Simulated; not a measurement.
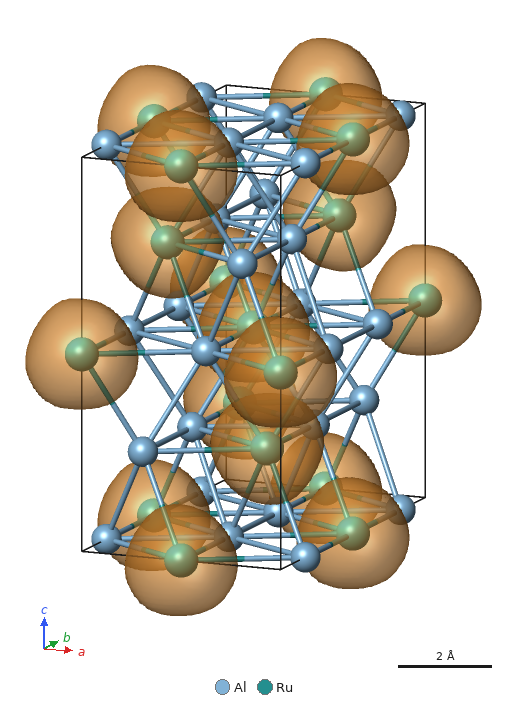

Al₂Ru. Isosurface of the valence pseudo-density at 0.4 e/Å³ (orange), seen slightly off an axis. Sticks mark near contacts.

Space group Fddd; a cell that goes back to a database of computed crystals (as listed there, or changed since), not necessarily the ambient phase; computed without spin polarisation.

Method: DFT PBEsol, scalar-relativistic, plane waves, PAW.

The density is the valence pseudo-density of a PAW calculation; it isn't the true density close to the nuclei.

```yaml
crystal:
  lattice:
    - [4.70114, 0.00000, 0.00000]
    - [0.00000, 7.97530, 0.00000]
    - [0.00000, 0.00000, 8.77016]
  atoms:
    - { symbol: Al, position: [0.25000, 0.07895, 0.25000] }
    - { symbol: Al, position: [0.75000, 0.57895, 0.25000] }
    - { symbol: Al, position: [0.75000, 0.07895, 0.75000] }
    - { symbol: Al, position: [0.25000, 0.57895, 0.75000] }
    - { symbol: Al, position: [0.25000, 0.42105, 0.25000] }
    - { symbol: Al, position: [0.75000, 0.92105, 0.25000] }
    - { symbol: Al, position: [0.75000, 0.42105, 0.75000] }
    - { symbol: Al, position: [0.25000, 0.92105, 0.75000] }
    - { symbol: Al, position: [0.00000, 0.17105, 0.00000] }
    - { symbol: Al, position: [0.50000, 0.67105, 0.00000] }
    - { symbol: Al, position: [0.50000, 0.17105, 0.50000] }
    - { symbol: Al, position: [0.00000, 0.67105, 0.50000] }
    - { symbol: Al, position: [0.50000, 0.32895, 0.00000] }
    - { symbol: Al, position: [0.00000, 0.82895, 0.00000] }
    - { symbol: Al, position: [0.00000, 0.32895, 0.50000] }
    - { symbol: Al, position: [0.50000, 0.82895, 0.50000] }
    - { symbol: Ru, position: [0.75000, 0.25000, 0.25000] }
    - { symbol: Ru, position: [0.25000, 0.75000, 0.25000] }
    - { symbol: Ru, position: [0.25000, 0.25000, 0.75000] }
    - { symbol: Ru, position: [0.75000, 0.75000, 0.75000] }
    - { symbol: Ru, position: [0.50000, 0.00000, 0.00000] }
    - { symbol: Ru, position: [0.00000, 0.50000, 0.00000] }
    - { symbol: Ru, position: [0.00000, 0.00000, 0.50000] }
    - { symbol: Ru, position: [0.50000, 0.50000, 0.50000] }
```

Which contacts does the surface bridge?

At this value the density breaks into separate islands; it holds about 65 % of the electrons treated as valence (semicore included). It bridges none of the near contacts. It is pinched off along the shortest Al–Ru (2.57 Å), Al–Al (2.59 Å), Al–Ru (2.62 Å) and Al–Al (2.67 Å) contacts. On the grid the lowest density along these lines, outside the cores, is 0.29 e/Å³ (Al–Ru, 2.57 Å), 0.24 e/Å³ (Al–Al, 2.59 Å), 0.27 e/Å³ (Al–Ru, 2.62 Å) and 0.23 e/Å³ (Al–Al, 2.67 Å).

Time and hardware: a run of the PBEsol cell relaxation behind this (6 atoms in its input) took 29 s of wall time on 2 threads of Intel Xeon 6975P-C (Granite Rapids), with a peak memory of 0.68 GiB. The command was `dft run input.yaml --threads 2 --pin off --max-ram 7168MiB --backend cpu --events-out ev --progress --plain --runs-dir out`. The host was shared, and the program was a development build.
